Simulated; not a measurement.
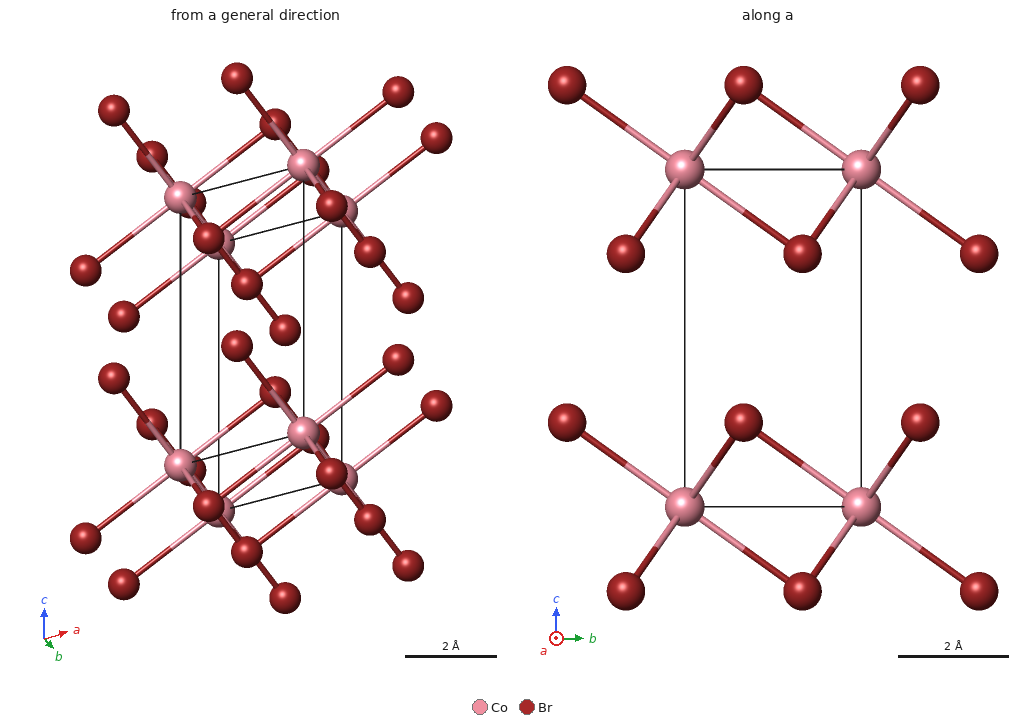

We look at a ball-and-stick model of the crystal from a general direction and along the a axis. Lines trace the edges of the conventional unit cell. Some neighbours outside the box are added.

Size of the cell: a = 3.73 Å, b = 3.73 Å, c = 6.17 Å, α = 90.00°, β = 90.00°, γ = 120.00°.

Bonds shown: Br–Co up to 3.20 Å (cut-off distances).

The composition is CoBr2.

### Space group?

P-3m1 (No. 164), with Co on 1a and Br on 2d.

### Identify the structure type.

Cadmium iodide (CdI₂, 1T) type.

### How many neighbours does Br have, and of what kind?

Three Co in a trigonal pyramidal arrangement at about 2.6 Å.

### How do the bonded atoms link up through the crystal?

The bonds build CoBr2 layers parallel to (001).

It goes back to a structure as deposited in the Crystallography Open Database. Earlier steps of the study may have refined or changed the cell and positions. It was run through an electronic-structure code as a DFT input.

At this level of theory the cell isn't at rest (force components up to 0.8 eV/Å), so its distances can differ from those at equilibrium, the more so the softer the solid.

Run time: the run behind this (6 atoms in its input) took 24 s of wall time on 2 threads (processor not recorded). The program was a development build.
